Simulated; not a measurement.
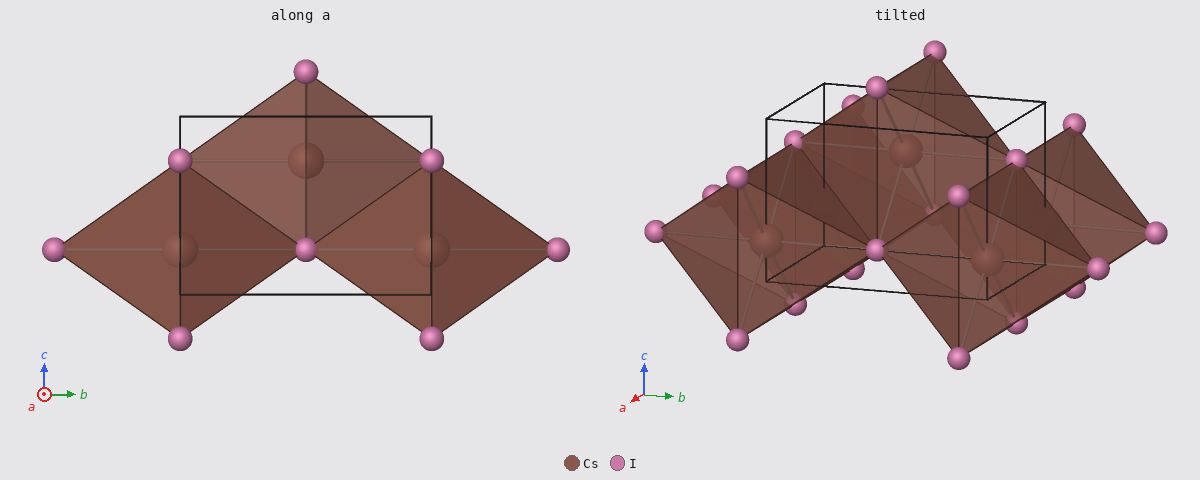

Shown here is a polyhedral view of the crystal, taken along the a axis and slightly off an axis. Lines trace the edges of the simulation cell. A few atoms beyond the faces are included.

The input file of the run:
```yaml
crystal:
  lattice:
    - [5.3990159594, 0.0, 0.0]
    - [0.0, 7.6374827733, 0.0]
    - [0.0, 0.0, 5.403022019]
  atoms:
    - { symbol: Cs, position: [0.0, 0.0, 0.2499334607] }
    - { symbol: Cs, position: [0.5, 0.5, 0.7500665393] }
    - { symbol: I, position: [0.0, 0.5, 0.2500193326] }
    - { symbol: I, position: [0.5, 0.0, 0.7499806674] }
kpoints:
  mp_grid: { grid: [4, 4, 4] }
hamiltonian:
  xc: pbesol
scf:
  occupations: { method: fixed }
phonons:
  method: dfpt
  dielectric: true
  qpoints: [[0, 0, 0]]
  rigid_motions: translations
```
Run as:
```sh
dft run input.yaml --threads 2 --pin off --max-ram 2211MiB --backend cpu --events-out ev --progress --plain --runs-dir out
```

Run with DFT, PBEsol, plane waves, PAW and these settings: a kinetic-energy cutoff of 420 eV, k-mesh 4×4×4, no spin polarisation.

What does the calculation say: metal or gapped?

An insulator at this level, with a gap of 3.91 eV, direct.

What value of the electronic dielectric constant results?

ε∞ averages 2.9.

Provenance: a structure listed in the Materials Project. Earlier steps of the study may have refined or changed the cell and positions. It was run through an electronic-structure code as a DFT input.

Timing: the PBEsol phonon run behind this took 3.6 min on 2 threads of AMD EPYC 7R43 (Zen 3), with a peak memory of 1.7 GiB. The host was shared, and the program was a development build.
